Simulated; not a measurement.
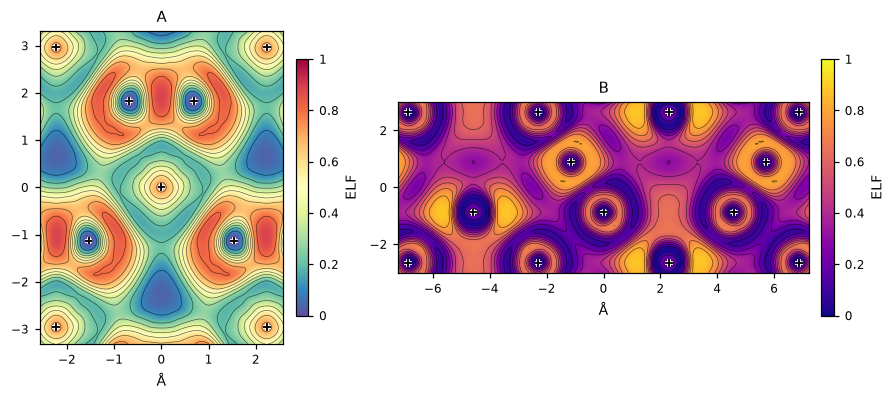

The electron localisation function of 2 systems, each on a plane through atoms (crosses mark nuclei in the plane).

All numbers below come from DFT r2SCAN, scalar-relativistic, plane waves, PAW.

System 1: LuNiC2, the (100) plane of the conventional cell. Space group Amm2; a cell that goes back to a database of computed crystals (as listed there, or changed since), not necessarily the ambient phase; computed without spin polarisation.

System 2: Ti2AlC, the (110) plane of the conventional cell. Space group P6₃/mmc; a cell that goes back to a database of computed crystals (as listed there, or changed since), not necessarily the ambient phase; computed without spin polarisation.

```xyz
8
Lattice="3.0661 0.0000 0.0000 -1.5330 2.6553 0.0000 0.0000 0.0000 13.7396" Properties=species:S:1:pos:R:3 pbc="T T T"
Ti    0.0000    1.7702    1.1451
Ti    1.5331    0.8851    8.0149
Ti    1.5331    0.8851   12.5945
Ti    0.0000    1.7702    5.7247
Al    0.0000    1.7702   10.3047
Al    1.5331    0.8851    3.4349
C     0.0000    0.0000    0.0000
C     0.0000    0.0000    6.8698
```

Match each panel to its system.

Panel A is system 1, LuNiC2: the plane holds Ni and C. C–C (1.37 Å): the ELF peaks at about 0.90 between the atoms. Panel B is system 2, Ti2AlC: the plane holds Ti, Al and C. Ti–C (2.11 Å): the ELF peaks at about 0.80 in the valence shell of C, 0.7 Å from its nucleus, and is about 0.25 at the midpoint.

Wall times: r2SCAN single point (8 atoms), 38 s on 4 threads of Intel Xeon Platinum 8488C (Sapphire Rapids); r2SCAN cell relaxation (4 atoms), 7.4 min on 2 threads of Arm Neoverse V2. Launch command of the longer: `dft run input.yaml --threads 2 --pin off --max-ram 5120MiB --backend cpu --events-out ev --progress --plain --runs-dir out`. This isn't a like-for-like benchmark. The hosts were shared with other jobs. The program was a development build.
